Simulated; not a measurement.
# A series of single points on Cu

System: Cu (1 atom in the cell).
Method: DFT r2SCAN, scalar-relativistic, plane waves, PAW, no spin polarisation.

The 5 runs differ only in the geometry, by a strain of the cell at fixed fractional positions. Against run 3, the strain is εxx = η and εyy = η. The structure derives from an entry of the Crystallography Open Database.

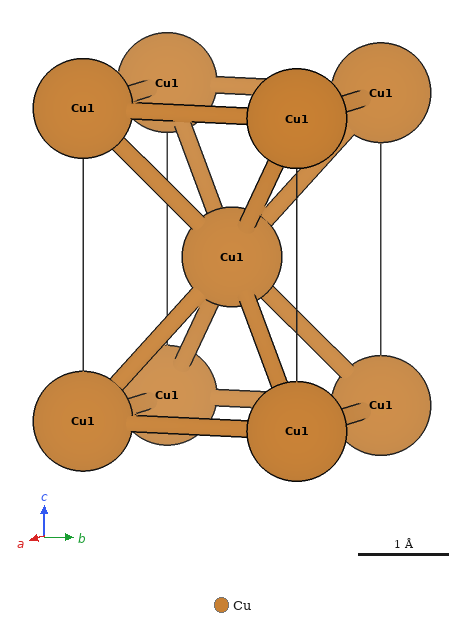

Figure 1. The structure of run 3 (ball-and-stick view of the cell 2 times as large as that of the calculation, set on its symmetry axes, seen slightly off an axis; atoms are numbered from 1 in the order of the input). An atom can appear more than once, as a periodic image.

## Input of run 3
```yaml
crystal:
  lattice:
    - [0.0, 1.8075, 1.753275]
    - [1.8075, 0.0, 1.753275]
    - [1.8075, 1.8075, 0.0]
  atoms:
    - { symbol: Cu, position: [0.0, 0.0, 0.0] }
basis:
  ecutwfc: 500
kpoints:
  mp_grid: { grid: [22, 22, 22] }
hamiltonian:
  xc: r2scan
scf:
  occupations: { method: gaussian, width: 0.15 }
output:
  forces: true
  stress: true
  eigenvalues: true
```

Command:
```bash
dft run input.yaml --threads 1 --pin off --max-ram 2560MiB --backend cpu --events-out ev --progress --plain --runs-dir out
```

Lattice vectors (Å) and fractional positions of run 3:
```
   0.000000    1.807500    1.753275
   1.807500    0.000000    1.753275
   1.807500    1.807500    0.000000
Cu  0.000000  0.000000  0.000000
```

Run 4 differs from it as follows:
```diff
-    - [0.0, 1.8075, 1.753275]
-    - [1.8075, 0.0, 1.753275]
-    - [1.8075, 1.8075, 0.0]
+    - [0.0, 1.8346125, 1.753275]
+    - [1.8346125, 0.0, 1.753275]
+    - [1.8346125, 1.8346125, 0.0]
```

## Results, with one run withheld

```tsv
run	strain parameter η (%)	free energy per atom, from the lowest run given (meV)	pressure (GPa)
1	−3.0000	20.65	11.29
2	−1.5000	4.05	5.07
3	0.0000	0.00	−0.20
4	1.5000	?	?
5	3.0000	22.96	−8.39
```

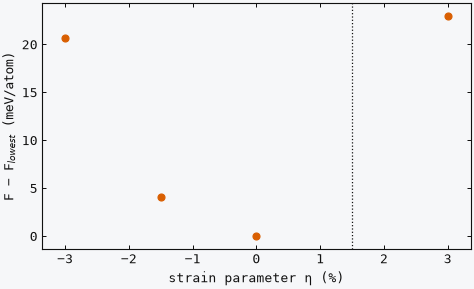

Figure 2. Free energy per atom of the runs given; the dotted line marks run 4.

What should run 4 give?

A quadratic polynomial in the coordinate, fitted to the 4 runs given, misses them by at most 0.48 meV per atom. With x = η + 0.3750, it reads F = −0.17342 − 1.4171 x + 2.4561 x² (meV per atom). At run 4 it gives 5.80 meV per atom, and the run itself gives 6.79. The fit has its minimum at η = −0.0865 %. The fit misses that run by 0.99 meV per atom.

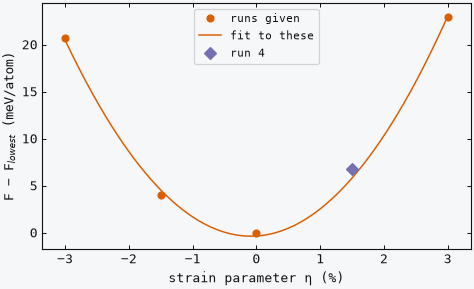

Figure 3. The fit and the withheld run.

## Output, shortened to warnings, some set-up lines, iterations and results (run 4)
```
Basis set: ecut = 500 eV, 315 PW (Γ), exchange–correlation on 80×80×80 points (64 copies of the dense FFT grid, shifted against one another)
Symmetry: 16 space group operations
k-points: 834 of 10648
Initial density: superposition of atomic densities (neutral atoms: chi_scale 0, normalization atom), corrected by the library's trained network
[...]
SCF iter   1: F=—  HF=-6631.251561 eV  |F-HF|=—  |Δ(HF+E_count)|=         —  Δρ=4.05e-2  dr2=1.06e-1  dr2_τ=8.39e-4  ethr=1.77e-3  ⟨swp⟩=5.0  Hψ=57432  notcnv=0
SCF iter   2: F=—  HF=-6631.264589 eV  |F-HF|=—  |Δ(HF+E_count)|=   1.30e-2  Δρ=4.06e-2  dr2=1.05e-1  dr2_τ=1.12e-3  ethr=5.58e-4  ⟨swp⟩=2.2  Hψ=26310  notcnv=0  defer=325
SCF iter   3: F=—  HF=-6631.232419 eV  |F-HF|=—  |Δ(HF+E_count)|=   3.22e-2  Δρ=3.26e-3  dr2=7.24e-4  dr2_τ=5.40e-6  ethr=5.54e-4  ⟨swp⟩=2.2  Hψ=19843  notcnv=0  defer=325
SCF iter   4: F=—  HF=-6631.232352 eV  |F-HF|=—  |Δ(HF+E_count)|=   6.66e-5  Δρ=7.00e-4  dr2=4.17e-5  dr2_τ=8.41e-7  ethr=3.81e-6  ⟨swp⟩=1.9  Hψ=15563  notcnv=0  defer=325
SCF iter   5: F=—  HF=-6631.232351 eV  |F-HF|=—  |Δ(HF+E_count)|=   1.22e-6  Δρ=1.42e-4  dr2=1.61e-6  dr2_τ=2.62e-8  ethr=2.19e-7  ⟨swp⟩=2.2  Hψ=15361  notcnv=0  defer=325
SCF iter   6: F=-6631.232355 eV  HF=-6631.232355 eV  |F-HF|=4.27e-8  |Δ(HF+E_count)|=   3.32e-6  Δρ=2.53e-5  dr2=4.68e-8  dr2_τ=5.55e-10  ethr=5.26e-10  ⟨swp⟩=4.7  Hψ=54599  …
SCF 1 converged in 6 iterations: F = -6631.232355 eV  dr2 = 4.68e-8
SCF converged after 6 iterations
Free energy (F): -6631.232355 eV
Harris-Foulkes:  -6631.232355 eV  (|F-HF|=4.27e-8)
Internal energy: -6631.229698 eV  (E = F + TS)
E sigma→0 (E₀):  -6631.231026 eV
Entropy (-TS):   -0.002656 eV (-2.656 meV/atom)
Fermi energy:    16.575868 eV
--- Per-component energies (eV) ---
  E_band       = -385.961193
  E_kinetic    = 299.634853
  E_local      = -4059.989039  (includes V_loc(G=0)·N_el)
  E_nonlocal   = 395.700921
  E_hartree    = 1792.996003
  E_xc         = -83.638653
  E_vxc        = -124.422399  (∫ρ·V_xc dr)
  E_paw        = -1678.507068  (= ΣΔE_a)
  E_vpaw       = -491.848730  (= ΣTr[D̂ρ^β])
  E_aug_tail   = 0.000141  (compensation charges beyond the density's cutoff)
  E_vtau       = 8.952880  (kinetic-family band-sum trace: ∫τ·v_τ [+ j·A + Jᵃ·Aᵃ] dr)
  E_ewald      = -3297.125748
  E_core_change = -0.301108  (= ΣΔE_core)
  E_smearing   = -0.002656  (= −TS)
  E_closure    = 0.000000  (closes the sum)
  Σ components = -6631.232355   (vs F -6631.232355, Δ=0.00e0)
--- Forces (eV/Å), atoms counted from 1 ---
  atom   1  Cu    -0.00000000    -0.00000000     0.00000000
  max |Σ_I F_I| component: 2.28e-31 eV/Å
--- Stress (GPa, compression-positive) ---
       -5.373661      -0.000000       0.000000
       -0.000000      -5.373661       0.000000
        0.000000       0.000000      -3.198391
  P = ⅓ Tr σ = -4.6486 GPa (-46.486 kbar)
```

Time and hardware: 5 timed runs behind this (r2SCAN single point) needed 13 to 37 s of wall time each (median 32 s), on one thread of Intel Xeon at 2.5 GHz (Skylake/Cascade Lake). The hosts were shared with other jobs. The program was a development build.
